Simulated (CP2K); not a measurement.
**A series of single points on HfN**

System: HfN (F-43m, 2 atoms in the cell).
Method: Kohn-Sham DFT of a periodic cell, r2SCAN, GTH-SCAN with UZH-TZVP basis, no spin polarisation (CP2K 2026.2).

The 6 runs differ only in the geometry, by an even scaling of the cell at fixed fractional positions. The structure derives from a Materials Project entry.

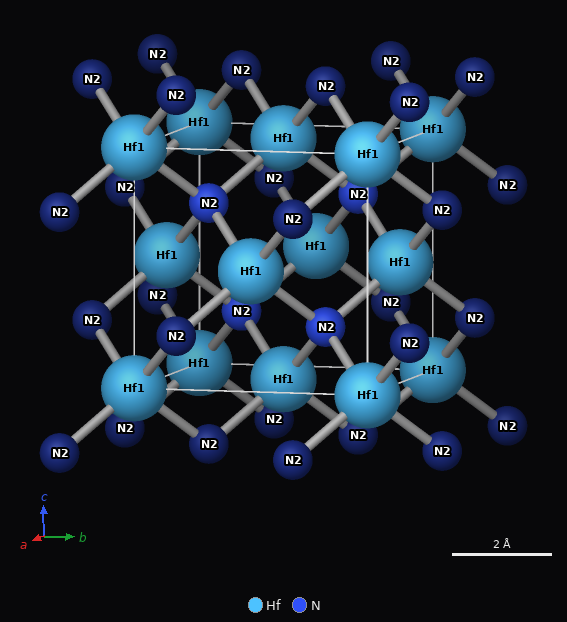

Figure 1. The structure of run 4 (ball-and-stick view of the cell 4 times as large as that of the calculation, set on its symmetry axes, seen slightly off an axis; neighbours outside the cell are drawn fainter; atoms are numbered from 1 in the order of the input). An atom can appear more than once, as a periodic image.

**Input of run 4**
```
&GLOBAL
  PROJECT hfn_eos
  RUN_TYPE ENERGY_FORCE
  PRINT_LEVEL LOW
&END GLOBAL
&FORCE_EVAL
  METHOD QS
  STRESS_TENSOR ANALYTICAL
  &DFT
    BASIS_SET_FILE_NAME BASIS_MOLOPT_UZH
    POTENTIAL_FILE_NAME POTENTIAL_UZH
    WFN_RESTART_FILE_NAME previous-RESTART.kp
    &MGRID
      CUTOFF 675
      REL_CUTOFF 60
      NGRIDS 5
    &END MGRID
    &QS
      METHOD GPW
      EPS_DEFAULT 1.0E-9
    &END QS
    &KPOINTS
      SCHEME MONKHORST-PACK 9 9 9
      GAMMA_CENTERED T
      SYMMETRY T
      SYMMETRY_BACKEND SPGLIB
    &END KPOINTS
    &SCF
      SCF_GUESS RESTART
      EPS_SCF 1.0E-6
      MAX_SCF 100
      ADDED_MOS 13
      CHOLESKY OFF
      EPS_EIGVAL 1.0E-7
      &DIAGONALIZATION ON
        ALGORITHM STANDARD
      &END DIAGONALIZATION
      &MIXING ON
        METHOD BROYDEN_MIXING
        ALPHA 0.4
        BETA 1.5
        NBUFFER 8
      &END MIXING
      &SMEAR ON
        METHOD FERMI_DIRAC
        ELECTRONIC_TEMPERATURE 580.23
      &END SMEAR
    &END SCF
    &XC
      &XC_FUNCTIONAL
        &MGGA_X_R2SCAN
        &END MGGA_X_R2SCAN
        &MGGA_C_R2SCAN
        &END MGGA_C_R2SCAN
      &END XC_FUNCTIONAL
    &END XC
    &PRINT
      &KPOINTS ON
      &END KPOINTS
      &MULLIKEN ON
      &END MULLIKEN
      &MO ON
        ENERGIES T
        OCCUPATION_NUMBERS T
        &EACH
          QS_SCF 0
        &END EACH
        ADD_LAST NUMERIC
      &END MO
    &END PRINT
  &END DFT
  &SUBSYS
    &CELL
      A 3.4946342460 0.0000000000 0.0000000000
      B 1.7473171230 3.0264420340 0.0000000000
      C 1.7473171230 1.0088140113 2.8533569134
      PERIODIC XYZ
    &END CELL
    &COORD
      SCALED
      Hf  0.0000000000 0.0000000000 0.0000000000
      N   0.2500000000 0.2500000000 0.2500000000
    &END COORD
    &KIND Hf
      BASIS_SET TZVP-MOLOPT-SCAN-GTH-q12
      POTENTIAL GTH-SCAN-q12
    &END KIND
    &KIND N
      BASIS_SET TZVP-MOLOPT-SCAN-GTH-q5
      POTENTIAL GTH-SCAN-q5
    &END KIND
    &PRINT
      &ATOMIC_COORDINATES ON
      &END ATOMIC_COORDINATES
      &CELL ON
      &END CELL
      &SYMMETRY ON
      &END SYMMETRY
    &END PRINT
  &END SUBSYS
  &PRINT
    &FORCES ON
    &END FORCES
    &STRESS_TENSOR ON
    &END STRESS_TENSOR
  &END PRINT
&END FORCE_EVAL
```

Command:
```bash
OMP_NUM_THREADS=1 cp2k.psmp -i hfn_eos.inp -o hfn_eos.out
```

Lattice vectors (Å) and fractional positions of run 4:
```
   3.494634    0.000000    0.000000
   1.747317    3.026442    0.000000
   1.747317    1.008814    2.853357
Hf  0.000000  0.000000  0.000000
N   0.250000  0.250000  0.250000
```

Run 3 differs from it as follows:
```diff
-      A 3.4946342460 0.0000000000 0.0000000000
-      B 1.7473171230 3.0264420340 0.0000000000
-      C 1.7473171230 1.0088140113 2.8533569134
+      A 3.4483422490 0.0000000000 0.0000000000
+      B 1.7241711245 2.9863519886 0.0000000000
+      C 1.7241711245 0.9954506629 2.8155596562
```

**Results, with one run withheld**

```tsv
run	volume per atom (Å³)	free energy per atom, from the lowest run given (meV)	pressure (GPa)
1	13.906	4.65	4.83
2	14.201	0.00	0.28
3	14.497	?	?
4	15.089	30.75	−10.74
5	15.385	53.40	−13.73
6	15.681	81.29	−16.43
```

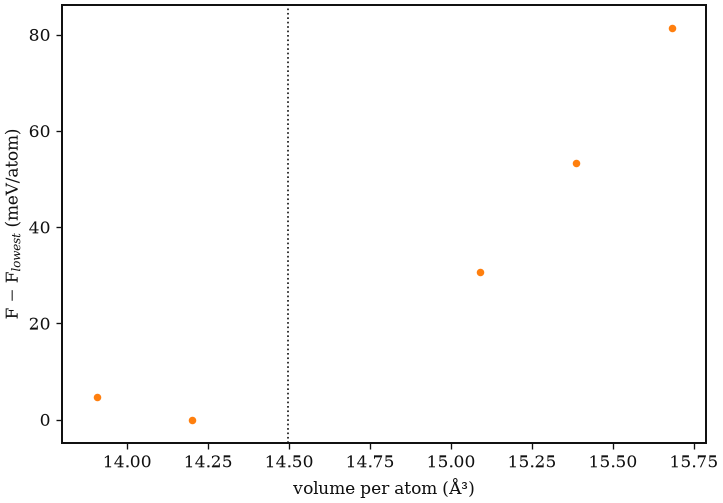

Figure 2. Free energy per atom of the runs given; the dotted line marks run 3.

What should run 3 give?

A cubic polynomial in V^(−2/3) (the Birch–Murnaghan form), fitted to the 5 runs given, misses them by at most 0.02 meV per atom. With x = V^(−2/3) − 0.16570 Å⁻², it reads F = 15.383 − 6586.2 x + 7.0205e+05 x² + 5.0766e+05 x³ (meV per atom). At run 3 it gives 3.33 meV per atom, and the run itself gives 3.33. The slope of the fit gives a pressure −dF/dV of −3.81 GPa there, and the run prints −3.81 GPa. The fit has its minimum at 14.221 Å³ per atom, where V d²F/dV² gives 206 GPa: the bulk modulus at this level, since symmetry fixes the shape and the positions.

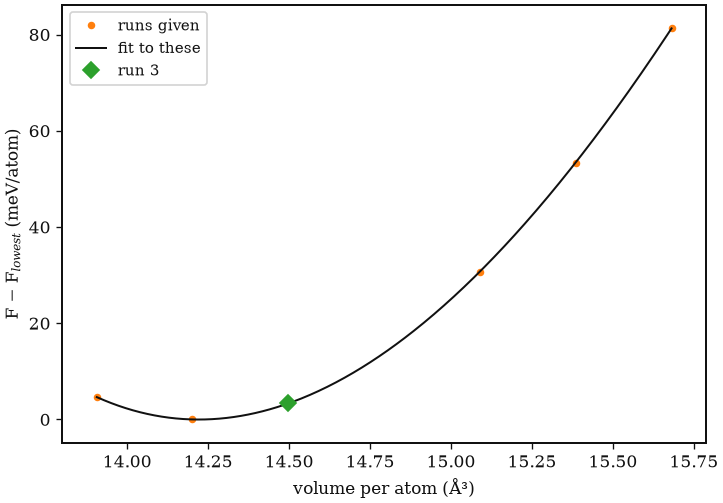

Figure 3. The fit and the withheld run.

**Some lines of the output (run 3)**
```
[...]
 CELL| Volume [angstrom^3]:                                            28.994531
 CELL_REF| Volume [angstrom^3]:                                        28.994531
                        Smear method:                                FERMI_DIRAC
  Step     Update method      Time    Convergence         Total energy    Change
  Fermi energy:                                                 0.38191957492171
  Total energy:                                               -59.55293224754925
  Total energy (extrapolated to T->0):                        -59.55282995801593
 MO| E(Fermi):            0.381920 a.u.         10.392560 eV
```

Notes: Spin–orbit coupling is left out, which matters for Hf. The cell holds an odd number of electrons but the run has no spin polarisation, so a band is left half filled.

Cost: 6 timed runs behind this (r2SCAN single point; inputs of 2 atoms) took 2.6 to 3.5 min of wall time each (median 2.9 min), on one thread of Intel Xeon Platinum 8259CL (Skylake/Cascade Lake). The hosts were shared with other jobs, which can slow a run.
